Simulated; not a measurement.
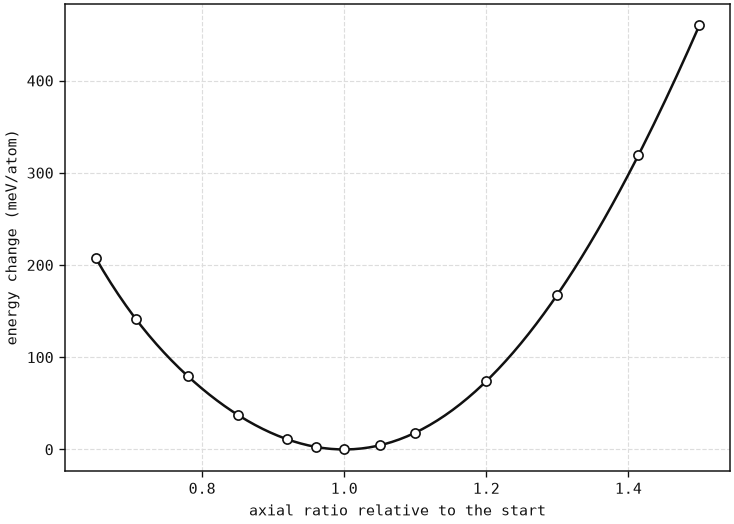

The figure shows the energy change against relative axial ratio.

Computed with an electronic-structure code: deformation of a crystal at fixed volume, lengths along the axis scaled against those across it, fractional coordinates fixed, by plane-wave density functional theory with PAW datasets, free energies less that of the undisturbed cell, pressure positive in compression; scalar-relativistic. Level: r2SCAN, no spin polarisation.

For which of these solids was it computed?
A. AlGaN₂, P-4m2 (No. 115), 10.9 Å³/atom, path tetragonal
B. ZnSe, F-43m (No. 216), 22.8 Å³/atom, path tetragonal
C. GaN, P6_3mc (No. 186), 11.3 Å³/atom, path axial

Answer. B, ZnSe: energy change from 0 meV/atom to 460 meV/atom. The others give: GaN, energy change from 0 meV/atom to 571 meV/atom; AlGaN₂, energy change from 0 meV/atom to 329 meV/atom.

For AlGaN₂, limits of the calculation: reference crystal is not relaxed; the atomic fractions, and in a volume scan the shape, are frozen while scaling, which makes layered, chain and framework solids too stiff.

For GaN, limits of the calculation: gap closes along the scan on a mesh chosen for the insulator; reference crystal is not relaxed; the atomic fractions, and in a volume scan the shape, are frozen while scaling, which makes layered, chain and framework solids too stiff.

For ZnSe, limits of the calculation: gap closes along the scan on a mesh chosen for the insulator; reference crystal is not relaxed.

Timing: 31 of the runs behind this (r2SCAN single point; inputs of 2 to 4 atoms) took 4.5 to 22 s of wall time each (median 11 s), on one thread of various Intel Xeon processors. Launch command: `dft run input.yaml --threads 1 --pin off --max-ram 2560MiB --backend cpu --events-out ev --progress --plain --runs-dir out`. The hosts were shared, and the program was a development build.
